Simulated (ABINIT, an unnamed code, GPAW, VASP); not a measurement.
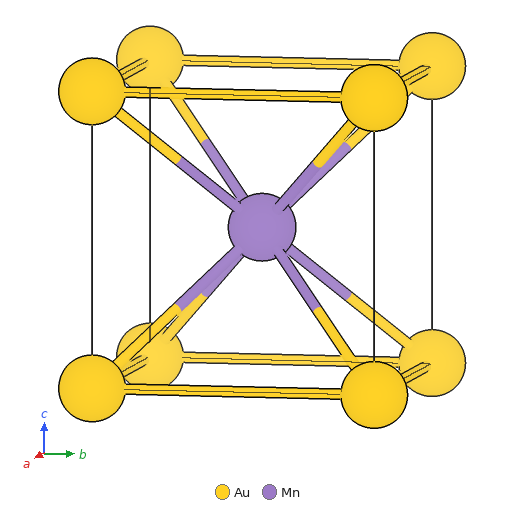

MnAu, space group P4/mmm (No. 123), a = 3.189 Å, b = 3.189 Å, c = 3.310 Å, α = 90.00°, β = 90.00°, γ = 90.00°. The crystal in a ball-and-stick representation, seen slightly off an axis. The edges of the conventional unit cell are marked. The cell is a structure listed in the Materials Project. It needn't be the stable form of this composition.

One fixed geometry in four programs or potential sets. Alike in all runs: functional PBE; k mesh 8 × 8 × 8 on the run's cell of 2 atoms; occupations fermi-dirac, width 0.05 eV; collinear spin, ferromagnetic start; no spin-orbit coupling. All runs are metallic.

```tsv
program	pressure (GPa)	net moment (μB per cell of 2)
unnamed-code LAPW (all-electron)	-1.5	4.11
VASP (PBE potentials, release 64 Au, Mn_pv)	-1.5	4.11
ABINIT (JTH PAW PBE v2.0)	-1.2	4.11
GPAW (PAW data 1.2.1)	?	?
```

**What does GPAW (PAW data 1.2.1) give?**

A pressure of -1.0 GPa and a moment of 4.08 μB. The other rows span -1.5 to -1.2 GPa and 4.11 to 4.11 μB.

Plane-wave pressures hold the error of each finite cutoff. Each run keeps the magnetic state that it reached from a ferromagnetic start.

Caveat: a cell with one magnetic atom can't hold antiferromagnetic order, which such compounds often take.

How long it took:

- unnamed code: 38 s of wall time on 2 threads of an Intel Xeon Platinum 8488C (Sapphire Rapids), started by `dft run input.yaml --threads 2 --pin off --max-ram 6144MiB --backend cpu --events-out ev --progress --plain --runs-dir out`.
- VASP: on 1 core of an Intel Xeon Platinum 8488C (Sapphire Rapids), started by `mpirun -np 1 vasp_std > vasp.out`.
- ABINIT: on 1 thread of an Arm Neoverse V1, started by `abinit run.abi > log 2>&1`.
- GPAW: on 1 thread of an Intel Xeon Platinum 8488C (Sapphire Rapids), started by `OMP_NUM_THREADS=1 python run.py`.

Each run was timed once on a host shared with other jobs, which can slow it. A time includes anything else that the run computed. The unnamed code was a development build.
